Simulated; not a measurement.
System: Al₃Ni₂, space group P-3m1 (No. 164).

The given structure:
```
Al Ni
1.0
     4.00672    0.00000    0.00000
    -2.00336    3.46992    0.00000
     0.00000    0.00000    4.86153
Al Ni
3 2
Cartesian
  0.0000 0.0000 0.0000
  0.0000 2.3133 3.1524
  2.0034 1.1566 1.7091
  0.0000 2.3133 0.7108
  2.0034 1.1566 4.1507
```

Method: third-order Birch-Murnaghan fit to density functional energies at scaled volumes of the given relaxed cell, shape and atoms relaxed at each volume (as far as symmetry leaves them free); energies count from the fitted minimum; plane waves with PAW datasets, Γ-centred k mesh. Level: r2SCAN, no spin polarisation.

```
       setting     value
   wave cutoff    500 eV
        k mesh   12×12×8
   occupations  Gaussian
smearing width    0.1 eV
```

Describe the result: the energy above the minimum and pressure against volume. The volume takes the values 11.896, 12.301, 12.707, 13.112, 13.518, 13.924, 14.329, 14.870 Å³/atom.

A third-order Birch–Murnaghan fit gives V0 = 13.52 Å³/atom, B0 = 145 GPa and B′ = 4.3. The energy above the minimum is 110.1 meV/atom at volume 11.896 Å³/atom and 51.8 meV/atom at 14.870 Å³/atom; the lowest computed point is at volume 13.518 Å³/atom (0.0 meV/atom), in a single well. The pressure falls from 24.33 GPa at volume 11.896 Å³/atom to −11.28 GPa at 14.870 Å³/atom, and changes sign near 13.52 Å³/atom. The solid is metallic at every point.

```json
{"volume (Å³/atom)": "11.896", "energy above the minimum (meV/atom)": "110.1", "pressure (GPa)": "24.33"}
{"volume (Å³/atom)": "12.301", "energy above the minimum (meV/atom)": "58.4", "pressure (GPa)": "16.73"}
{"volume (Å³/atom)": "12.707", "energy above the minimum (meV/atom)": "24.5", "pressure (GPa)": "10.24"}
{"volume (Å³/atom)": "13.112", "energy above the minimum (meV/atom)": "5.8", "pressure (GPa)": "4.71"}
{"volume (Å³/atom)": "13.518", "energy above the minimum (meV/atom)": "0.0", "pressure (GPa)": "-0.01"}
{"volume (Å³/atom)": "13.924", "energy above the minimum (meV/atom)": "5.3", "pressure (GPa)": "-4.04"}
{"volume (Å³/atom)": "14.329", "energy above the minimum (meV/atom)": "20.0", "pressure (GPa)": "-7.47"}
{"volume (Å³/atom)": "14.870", "energy above the minimum (meV/atom)": "51.8", "pressure (GPa)": "-11.28"}
```

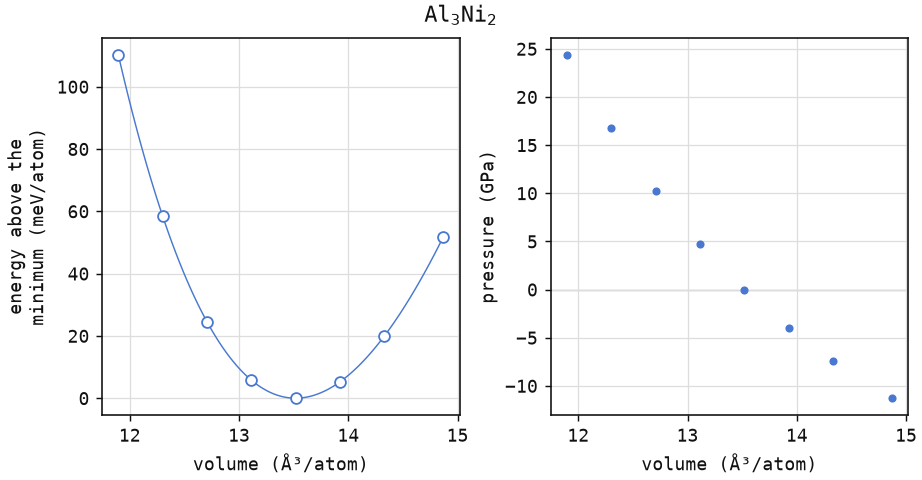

Limits of the calculation: no spin polarisation, a magnetic state may lie lower.

Wall-clock times with 5 atoms in the input, where recorded: r2SCAN cell relaxation, 2.6 min on one thread of Arm Neoverse V1; r2SCAN fixed-volume relaxation (7 runs), 3.3 to 3.8 min each on one thread of Intel Xeon at 2.5 GHz (Skylake/Cascade Lake). Launch command: `dft run input.yaml --threads 1 --pin off --max-ram 2560MiB --backend cpu --events-out ev --progress --plain --runs-dir out`. The times give a sense of scale, and aren't a controlled comparison. The hosts were shared, and the program was a development build.
